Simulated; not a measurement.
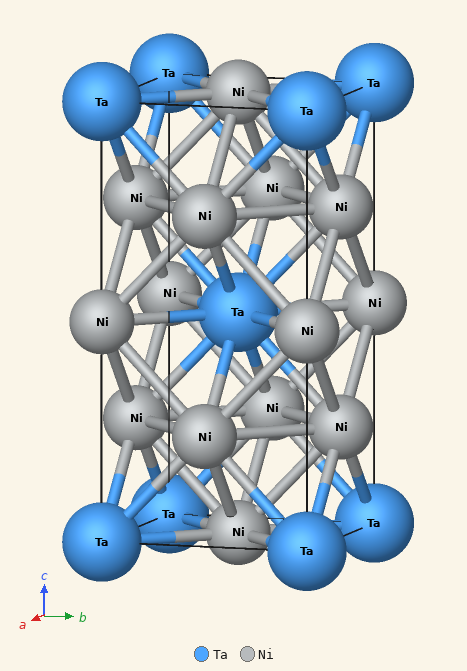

Ball-and-stick drawing of the structure, looking slightly off an axis. The wireframe shows the conventional unit cell. Cell: a = 3.60 Å, b = 3.60 Å, c = 7.41 Å, α = 90.00°, β = 90.00°, γ = 90.00°.

The model was built from a structure as deposited in the Crystallography Open Database. Earlier steps of the study, as a rule a relaxation of our own, may have changed the cell and positions, so they can lie some per cent off the listed ones. An electronic-structure calculation with the program was run on it.

### What structure is drawn here?

Chemical formula TaNi3. The symmetry is that of I4/mmm (No. 139), on a body-centred tetragonal lattice. The cell has 8 atoms, namely 2 Ta, 6 Ni. The neighbours of Ta are twelve Ni in a cuboctahedral arrangement at about 2.5 Å. The neighbours of Ni are eight Ni and four Ta in a cuboctahedral arrangement (about 2.6 Å to Ni, 2.6 Å to Ta). Some metal-metal contacts may not be counted. The bonds build a three-dimensional framework.

Method used: DFT r2SCAN, scalar-relativistic, plane waves, PAW. It ran with cutoff 500 eV, k-points about 0.15 Å⁻¹ apart, Gaussian smearing of 0.1 eV, no spin polarisation (a spin-restricted run, not always the ground state).

### What is the electronic character?

No gap: in this calculation bands cross the Fermi level.

### How charged are the atoms, by the Bader scheme?

Ta +1.33 e; Ni -0.44 e.

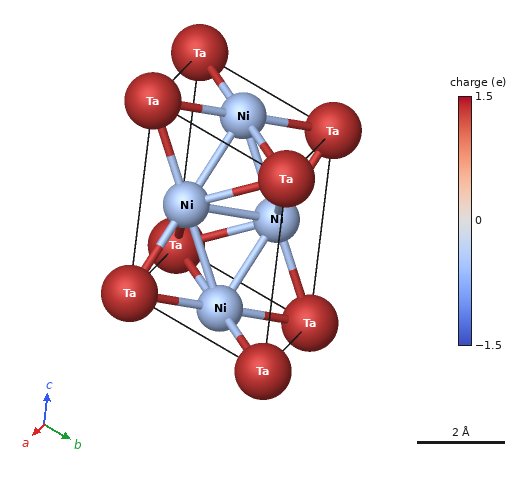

The atoms coloured by those charges. The run's cell of 4 atoms is drawn in a reduced setting, so axes and origin can differ from the first picture.

### Are forces and stress small enough to call this relaxed?

Yes. All forces vanish to within 0.01 eV/Å. The pressure is 0.0 GPa, close to zero.

Run time: the r2SCAN single point behind this (4 atoms in its input) needed 2.6 min of wall time on one thread of Intel Xeon 6975P-C (Granite Rapids), with a peak memory of 1.8 GiB. Launch command: `dft run input.yaml --threads 1 --pin off --max-ram 2560MiB --backend cpu --events-out ev --progress --plain --runs-dir out`. The host was shared, and the program was a development build.
